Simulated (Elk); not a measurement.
# Single-point calculation of La3Tl (part 2 of 2)

The same run, continued: La3Tl (Pm-3m, 4 atoms in the cell); DFT, LDA (Perdew-Wang), all-electron APW+lo, speed of light scaled, Dirac cores, scalar-relativistic bands with second-variational spin-orbit coupling (Elk 11.2.3 (patched build)); R·Gmax 7.5, 5×5×5 k-mesh. The structure derives from an entry of the Crystallography Open Database. It belongs to a series of runs on one base structure; here: speed of light scaled by 3.

Geometry of the input (Å; fractional positions):
```
5.0600  0.0000  0.0000
0.0000  5.0600  0.0000
0.0000  0.0000  5.0600
La 0.0000  0.5000  0.5000
La 0.5000  0.0000  0.5000
La 0.5000  0.5000  0.0000
Tl 0.0000  0.0000  0.0000
```

INFO.OUT, continued:
```
Charges :
 core                        :    200.0000000
 valence                     :    52.00000000
 interstitial                :    5.694148906
 muffin-tins (core leakage)
  species : 1 (La)
   atom 1                    :    55.36427417     (  0.4492106798E-04)
   atom 2                    :    55.36427417     (  0.4492106798E-04)
   atom 3                    :    55.36427417     (  0.4492106798E-04)
  species : 2 (Tl)
   atom 1                    :    80.21302857     (  0.3479533553E-04)
 total in muffin-tins        :    246.3058511
 total calculated charge     :    251.9992152
 total charge                :    252.0000000
 error                       :   0.7848491076E-03

Moments :
 interstitial                :  -0.1952865183E-23 -0.3741766269E-23  0.3760915896E-23
 muffin-tins
  species : 1 (La)
   atom 1                    :   0.3367732855E-23 -0.1860952661E-25  0.9450763406E-23
   atom 2                    :   0.1860952661E-25 -0.3367732855E-23 -0.9450763406E-23
   atom 3                    :  -0.1860952661E-25  0.9450763406E-23  0.3367732855E-23
  species : 2 (Tl)
   atom 1                    :   0.4475693168E-23  0.1016437377E-23 -0.8945113710E-23
 total in muffin-tins        :   0.7843426023E-23  0.7080858401E-23 -0.5577380855E-23
 total moment                :   0.5890560840E-23  0.3339092132E-23 -0.1816464959E-23

RMS change in Kohn-Sham potential (target) :   0.1359758793E-07 (  0.1000000000E-05)
Absolute change in total energy (target)   :   0.2885855793E-05 (  0.1000000000E-04)

Convergence targets achieved

┌──────────────────┐
│ Loop number : 23 │
└──────────────────┘

Energies :
 Fermi                       :     0.26025069335827
 sum of occupied eigenvalues :     -26713.646897910
 electron kinetic            :      44222.142564318
 core electron kinetic       :      43835.311220027
 Coulomb                     :     -87115.981520024
 Coulomb potential           :     -69708.751042975
 nuclear-nuclear             :     -3857.1022813661
 electron-nuclear            :     -96886.458757262
 Hartree                     :      13627.579518605
 Madelung                    :     -52261.605998536
 xc potential                :     -1227.0384192528
 xc effective B-field        :    -0.68896076689458E-10
 external B-field            :      0.0000000000000
 exchange                    :     -899.86439447540
 correlation                 :     -24.956372797077
 electron entropic           :    -0.30659022899879E-02
 total energy                :     -43818.662788881
 (external B-field energy excluded from total)

Charges :
 core                        :    200.0000000
 valence                     :    52.00000000
 interstitial                :    5.694148788
 muffin-tins (core leakage)
  species : 1 (La)
   atom 1                    :    55.36427421     (  0.4492106844E-04)
   atom 2                    :    55.36427421     (  0.4492106844E-04)
   atom 3                    :    55.36427421     (  0.4492106844E-04)
  species : 2 (Tl)
   atom 1                    :    80.21302859     (  0.3479533413E-04)
 total in muffin-tins        :    246.3058512
 total calculated charge     :    251.9992152
 total charge                :    252.0000000
 error                       :   0.7848492137E-03

Moments :
 interstitial                :  -0.6100366096E-24 -0.1987251036E-23  0.6246077758E-24
 muffin-tins
  species : 1 (La)
   atom 1                    :   0.5006033647E-23  0.5917156667E-24  0.6147182309E-24
   atom 2                    :  -0.5917156667E-24 -0.5006033647E-23 -0.6147182309E-24
   atom 3                    :   0.5917156667E-24  0.6147182309E-24  0.5006033647E-23
  species : 2 (Tl)
   atom 1                    :  -0.1231217927E-22 -0.1118797880E-22  0.4040953479E-25
 total in muffin-tins        :  -0.7306145623E-23 -0.1498757855E-22  0.5046443182E-23
 total moment                :  -0.7916182233E-23 -0.1697482959E-22  0.5671050957E-23

┌──────────────────────────────┐
│ Self-consistent loop stopped │
└──────────────────────────────┘

Wrote STATE.OUT
```

File EVALCORE.OUT:
```
Species :    1 (La), atom :    1
 n =  1, l =  0, k =  1 :   -1361.770392
 n =  2, l =  0, k =  1 :   -210.8928935
 n =  2, l =  1, k =  1 :   -199.2633634
 n =  2, l =  1, k =  2 :   -197.7356177
 n =  3, l =  0, k =  1 :   -44.60017028
 n =  3, l =  1, k =  1 :   -39.59627001
 n =  3, l =  1, k =  2 :   -39.30095955
 n =  3, l =  2, k =  2 :   -30.00883746
 n =  3, l =  2, k =  3 :   -29.93863414
 n =  4, l =  0, k =  1 :   -8.476305940
 n =  4, l =  1, k =  1 :   -6.629609336
 n =  4, l =  1, k =  2 :   -6.566584320
 n =  4, l =  2, k =  2 :   -3.355184930
 n =  4, l =  2, k =  3 :   -3.342995979

Species :    1 (La), atom :    2
 n =  1, l =  0, k =  1 :   -1361.770392
 n =  2, l =  0, k =  1 :   -210.8928935
 n =  2, l =  1, k =  1 :   -199.2633634
 n =  2, l =  1, k =  2 :   -197.7356177
 n =  3, l =  0, k =  1 :   -44.60017028
 n =  3, l =  1, k =  1 :   -39.59627001
 n =  3, l =  1, k =  2 :   -39.30095955
 n =  3, l =  2, k =  2 :   -30.00883746
 n =  3, l =  2, k =  3 :   -29.93863414
 n =  4, l =  0, k =  1 :   -8.476305940
 n =  4, l =  1, k =  1 :   -6.629609336
 n =  4, l =  1, k =  2 :   -6.566584320
 n =  4, l =  2, k =  2 :   -3.355184930
 n =  4, l =  2, k =  3 :   -3.342995979

Species :    1 (La), atom :    3
 n =  1, l =  0, k =  1 :   -1361.770392
 n =  2, l =  0, k =  1 :   -210.8928935
 n =  2, l =  1, k =  1 :   -199.2633634
 n =  2, l =  1, k =  2 :   -197.7356177
 n =  3, l =  0, k =  1 :   -44.60017028
 n =  3, l =  1, k =  1 :   -39.59627001
 n =  3, l =  1, k =  2 :   -39.30095955
 n =  3, l =  2, k =  2 :   -30.00883746
 n =  3, l =  2, k =  3 :   -29.93863414
 n =  4, l =  0, k =  1 :   -8.476305940
 n =  4, l =  1, k =  1 :   -6.629609336
 n =  4, l =  1, k =  2 :   -6.566584320
 n =  4, l =  2, k =  2 :   -3.355184930
 n =  4, l =  2, k =  3 :   -3.342995979

Species :    2 (Tl), atom :    1
 n =  1, l =  0, k =  1 :   -2855.975694
 n =  2, l =  0, k =  1 :   -482.0971888
 n =  2, l =  1, k =  1 :   -464.0062043
 n =  2, l =  1, k =  2 :   -457.2296258
 n =  3, l =  0, k =  1 :   -113.9726582
 n =  3, l =  1, k =  1 :   -105.4033002
 n =  3, l =  1, k =  2 :   -103.9191445
 n =  3, l =  2, k =  2 :   -88.05455229
 n =  3, l =  2, k =  3 :   -87.66173446
 n =  4, l =  0, k =  1 :   -24.49739820
 n =  4, l =  1, k =  1 :   -20.76304898
 n =  4, l =  1, k =  2 :   -20.40755742
 n =  4, l =  2, k =  2 :   -13.58748246
 n =  4, l =  2, k =  3 :   -13.50454710
 n =  4, l =  3, k =  3 :   -4.331843339
 n =  4, l =  3, k =  4 :   -4.311899282
 n =  5, l =  0, k =  1 :   -3.452989141
```

File EFG.OUT:
```
(electric field gradient tensor is in Cartesian coordinates)


Species :    1 (La), atom :    1

 EFG tensor :
  -1.419187109     -0.1163483901E-15 -0.2015846389E-16
 -0.1163483901E-15  0.7095935543     -0.1232660371E-16
 -0.2015846389E-16 -0.1232660371E-16  0.7095935543
 trace :   0.1165734176E-13
 eigenvalues :
  -1.419187109      0.7095935543      0.7095935543


Species :    1 (La), atom :    2

 EFG tensor :
  0.7095935543      0.2742036348E-15 -0.8426327018E-17
  0.2742036348E-15  -1.419187109     -0.9323684108E-17
 -0.8426327018E-17 -0.9323684108E-17  0.7095935543
 trace :  -0.2220446049E-15
 eigenvalues :
  -1.419187109      0.7095935543      0.7095935543


Species :    1 (La), atom :    3

 EFG tensor :
  0.7095935543     -0.5916440901E-16 -0.6663159731E-16
 -0.5916440901E-16  0.7095935543      0.4531638919E-15
 -0.6663159731E-16  0.4531638919E-15  -1.419187109
 trace :  -0.2575717417E-13
 eigenvalues :
  -1.419187109      0.7095935543      0.7095935543


Species :    2 (Tl), atom :    1

 EFG tensor :
 -0.2006714862E-17 -0.3948209058E-16  0.7008223718E-17
 -0.3948209058E-16  0.3263488508E-16 -0.6796806226E-17
  0.7008223718E-17 -0.6796806226E-17 -0.3062817022E-16
 trace :  -0.1725633230E-30
 eigenvalues :
 -0.3258954947E-16 -0.2684641116E-16  0.5943596063E-16
```

File LINENGY.OUT:
```
Species : 1 (La), atom : 1
 APW functions :
  l = 0, energy derivative = 0 :   0.1500000000
  l = 1, energy derivative = 0 :   0.1500000000
  l = 2, energy derivative = 0 :   0.1500000000
  l = 3, energy derivative = 0 :   0.1500000000
  l = 4, energy derivative = 0 :   0.1500000000
  l = 5, energy derivative = 0 :   0.1500000000
  l = 6, energy derivative = 0 :   0.1500000000
  l = 7, energy derivative = 0 :   0.1500000000
  l = 8, energy derivative = 0 :   0.1500000000
 local-orbital functions :
  l.o. = 1, l = 0, energy derivative = 0 :   0.1500000000
  l.o. = 1, l = 0, energy derivative = 1 :   0.1500000000
  l.o. = 2, l = 1, energy derivative = 0 :   0.1500000000
  l.o. = 2, l = 1, energy derivative = 1 :   0.1500000000
  l.o. = 3, l = 2, energy derivative = 0 :   0.1500000000
  l.o. = 3, l = 2, energy derivative = 1 :   0.1500000000
  l.o. = 4, l = 0, energy derivative = 0 :   0.1500000000
  l.o. = 4, l = 0, energy derivative = 0 :  -0.7945803278
  l.o. = 5, l = 1, energy derivative = 0 :   0.1500000000
  l.o. = 5, l = 1, energy derivative = 0 :  -0.2822843394
  l.o. = 6, l = 3, energy derivative = 0 :   0.5000000000
  l.o. = 6, l = 3, energy derivative = 1 :   0.5000000000
  l.o. = 7, l = 3, energy derivative = 0 :   0.5000000000
  l.o. = 7, l = 3, energy derivative = 1 :   0.5000000000
  l.o. = 7, l = 3, energy derivative = 2 :   0.5000000000

Species : 1 (La), atom : 2
 APW functions :
  l = 0, energy derivative = 0 :   0.1500000000
  l = 1, energy derivative = 0 :   0.1500000000
  l = 2, energy derivative = 0 :   0.1500000000
  l = 3, energy derivative = 0 :   0.1500000000
  l = 4, energy derivative = 0 :   0.1500000000
  l = 5, energy derivative = 0 :   0.1500000000
  l = 6, energy derivative = 0 :   0.1500000000
  l = 7, energy derivative = 0 :   0.1500000000
  l = 8, energy derivative = 0 :   0.1500000000
 local-orbital functions :
  l.o. = 1, l = 0, energy derivative = 0 :   0.1500000000
  l.o. = 1, l = 0, energy derivative = 1 :   0.1500000000
  l.o. = 2, l = 1, energy derivative = 0 :   0.1500000000
  l.o. = 2, l = 1, energy derivative = 1 :   0.1500000000
  l.o. = 3, l = 2, energy derivative = 0 :   0.1500000000
  l.o. = 3, l = 2, energy derivative = 1 :   0.1500000000
  l.o. = 4, l = 0, energy derivative = 0 :   0.1500000000
  l.o. = 4, l = 0, energy derivative = 0 :  -0.7945803278
  l.o. = 5, l = 1, energy derivative = 0 :   0.1500000000
  l.o. = 5, l = 1, energy derivative = 0 :  -0.2822843394
  l.o. = 6, l = 3, energy derivative = 0 :   0.5000000000
  l.o. = 6, l = 3, energy derivative = 1 :   0.5000000000
  l.o. = 7, l = 3, energy derivative = 0 :   0.5000000000
  l.o. = 7, l = 3, energy derivative = 1 :   0.5000000000
  l.o. = 7, l = 3, energy derivative = 2 :   0.5000000000

Species : 1 (La), atom : 3
 APW functions :
  l = 0, energy derivative = 0 :   0.1500000000
  l = 1, energy derivative = 0 :   0.1500000000
  l = 2, energy derivative = 0 :   0.1500000000
  l = 3, energy derivative = 0 :   0.1500000000
  l = 4, energy derivative = 0 :   0.1500000000
  l = 5, energy derivative = 0 :   0.1500000000
  l = 6, energy derivative = 0 :   0.1500000000
  l = 7, energy derivative = 0 :   0.1500000000
  l = 8, energy derivative = 0 :   0.1500000000
 local-orbital functions :
  l.o. = 1, l = 0, energy derivative = 0 :   0.1500000000
  l.o. = 1, l = 0, energy derivative = 1 :   0.1500000000
  l.o. = 2, l = 1, energy derivative = 0 :   0.1500000000
  l.o. = 2, l = 1, energy derivative = 1 :   0.1500000000
  l.o. = 3, l = 2, energy derivative = 0 :   0.1500000000
  l.o. = 3, l = 2, energy derivative = 1 :   0.1500000000
  l.o. = 4, l = 0, energy derivative = 0 :   0.1500000000
  l.o. = 4, l = 0, energy derivative = 0 :  -0.7945803278
  l.o. = 5, l = 1, energy derivative = 0 :   0.1500000000
  l.o. = 5, l = 1, energy derivative = 0 :  -0.2822843394
  l.o. = 6, l = 3, energy derivative = 0 :   0.5000000000
  l.o. = 6, l = 3, energy derivative = 1 :   0.5000000000
  l.o. = 7, l = 3, energy derivative = 0 :   0.5000000000
  l.o. = 7, l = 3, energy derivative = 1 :   0.5000000000
  l.o. = 7, l = 3, energy derivative = 2 :   0.5000000000

Species : 2 (Tl), atom : 1
 APW functions :
  l = 0, energy derivative = 0 :   0.1500000000
  l = 1, energy derivative = 0 :   0.1500000000
  l = 2, energy derivative = 0 :   0.1500000000
  l = 3, energy derivative = 0 :   0.1500000000
  l = 4, energy derivative = 0 :   0.1500000000
  l = 5, energy derivative = 0 :   0.1500000000
  l = 6, energy derivative = 0 :   0.1500000000
  l = 7, energy derivative = 0 :   0.1500000000
  l = 8, energy derivative = 0 :   0.1500000000
 local-orbital functions :
  l.o. = 1, l = 0, energy derivative = 0 :   0.1500000000
  l.o. = 1, l = 0, energy derivative = 1 :   0.1500000000
  l.o. = 2, l = 1, energy derivative = 0 :   0.1500000000
  l.o. = 2, l = 1, energy derivative = 1 :   0.1500000000
  l.o. = 3, l = 2, energy derivative = 0 :   0.1500000000
  l.o. = 3, l = 2, energy derivative = 1 :   0.1500000000
  l.o. = 4, l = 1, energy derivative = 0 :   0.1500000000
  l.o. = 4, l = 1, energy derivative = 0 :   -2.174095837
  l.o. = 5, l = 2, energy derivative = 0 :   0.1500000000
  l.o. = 5, l = 2, energy derivative = 0 :  -0.2168781099
```

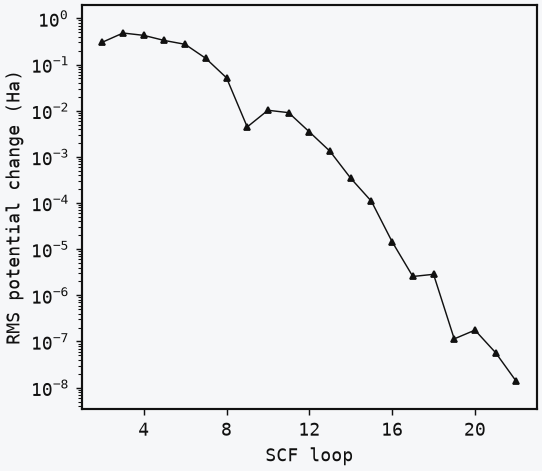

*Convergence of the self-consistent field: RMS potential change against the SCF loop.*

The residual comes down, with one marked jump up, by a factor of about 2.5, at step 10.

Time and hardware: the Elk run behind this (4 atoms in its input) took 3.7 min (wall time) on one thread of Arm Neoverse N1. Command: `OMP_NUM_THREADS=1 elk`. The host was shared with other jobs.
